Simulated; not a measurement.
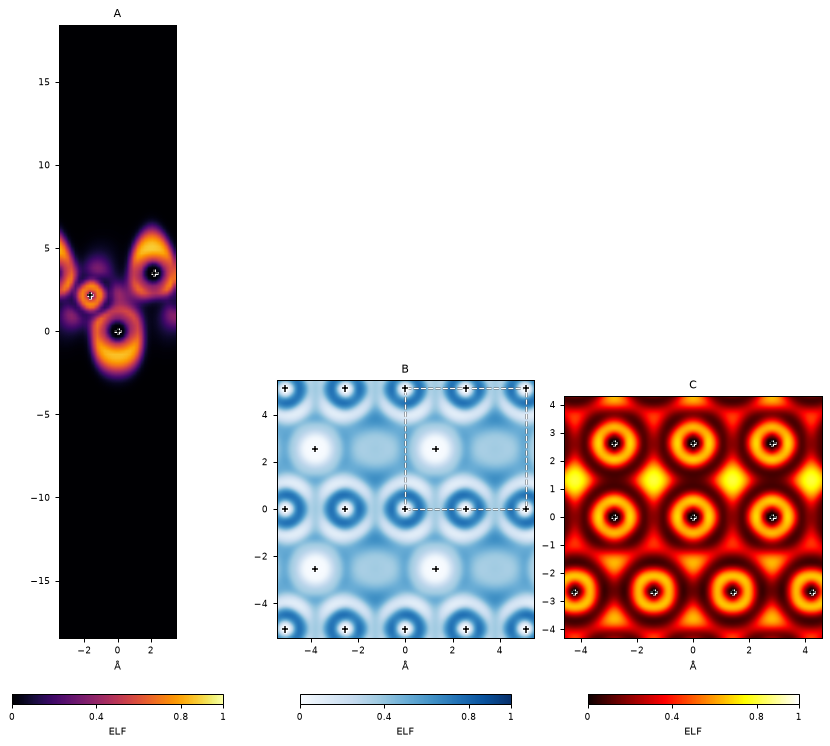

The ELF of 3 systems, each on a plane through atoms (crosses mark nuclei in the plane).

The calculation used DFT r2SCAN, scalar-relativistic, plane waves, PAW.

System 1: Ti, the (101) plane of the conventional cell. Space group Pm; a structure from a database of computed crystals, not necessarily the ambient phase; changed on purpose from its base cell (atom 1 (Ti) moved by (-0.100, -0.100) A along x and y); not relaxed (largest force 0.5 eV/Å); computed without spin polarisation.

```xyz
3
Lattice="4.5680 0.0000 0.0000 0.0000 0.0000 -2.8246 -2.2840 3.9560 0.0000" Properties=species:S:1:pos:R:3 pbc="T T T"
Ti    2.1840    3.8560    0.0000
Ti    0.0000    2.6374   -1.4123
Ti    2.2840    1.3187   -1.4123
```

System 2: Ta3Sb, the (001) plane of the conventional cell. Space group Pm-3n; changed on purpose from its base cell (volume × 0.91); computed pressure about 23 GPa in this cell.

System 3: Te2Mo, the (010) plane of the conventional cell. Space group P2₁/m; a structure from a database of computed crystals, not necessarily the ambient phase; computed without spin polarisation.

```
Te Mo
1.0
     6.34466    0.00000   -0.00014
     0.00000    3.48491    0.00000
    -0.08632    0.00000   36.17718
Te Mo
4 2
Direct
  0.07869 0.75000 0.44334
  0.92131 0.25000 0.55666
  0.57083 0.25000 0.45934
  0.42917 0.75000 0.54066
  0.81951 0.75000 0.50270
  0.18049 0.25000 0.49730
```

### Which map belongs to which system?

Panel A is system 3, Te2Mo: the plane holds Te and Mo. Te–Mo (2.71 Å): the ELF is about 0.45 at the midpoint. Panel B is system 2, Ta3Sb: the plane holds Ta and Sb. Ta–Ta (2.55 Å): the ELF is about 0.35 at the midpoint. Panel C is system 1, Ti: the plane holds Ti. Ti–Ti (2.64 Å): the ELF is about 0.10 at the midpoint: no localised pair shows between them.

Run times: of two of the runs behind this (r2SCAN single point; inputs of 3 to 8 atoms), the shorter took 25 s of wall time and the longer 35 s, on 2 threads of virtual AMD Turin (Zen 5). Launch command: `dft run input.yaml --threads 2 --pin off --max-ram 5120MiB --backend cpu --events-out ev --progress --plain --runs-dir out`. The hosts were shared, and the program was a development build.
